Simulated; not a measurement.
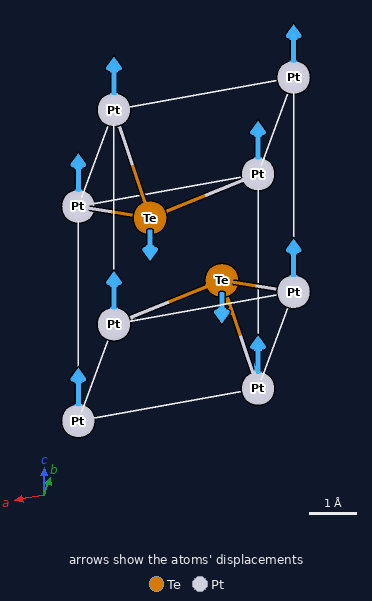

One vibrational mode of a crystal of Te$_{2}$Pt at the zone centre. The blue arrows give the relative displacements of the atoms. The picture is a ball-and-stick view of the cell of the calculation, seen from a free direction.

Level of theory: DFT PBE, scalar-relativistic, plane waves, PAW. Set-up: plane-wave cutoff 420 eV; k-point mesh 12 × 12 × 10; occupations fermi dirac; smearing width 0.15 eV; no spin polarisation.

The frequencies depend somewhat on the k-mesh and the smearing.

Question: Give the symmetry, activity and frequency of this mode.

Answer: This is the A₂u mode at 155 cm⁻¹, optical level 3 of 4, counted from below, infrared-active by symmetry. The Pt sublattice moves against the Te sublattice, along c; the kinetic energy is shared as Pt 57 %, Te 43 %. In this calculation the crystal has no gap, so free carriers would screen its infrared response.

Limits of the set-up: without a dispersion correction the spacing of layers or molecules that only dispersion holds together is unreliable.

Cost: the PBE phonon run behind this took 14 min of wall time on one thread of Intel Xeon 6975P-C (Granite Rapids), with a peak memory of 1.9 GiB. The command was `dft run input.yaml --threads 1 --pin off --max-ram 2560MiB --backend cpu --events-out ev --progress --plain --runs-dir out`. The host was shared, and the program was a development build.
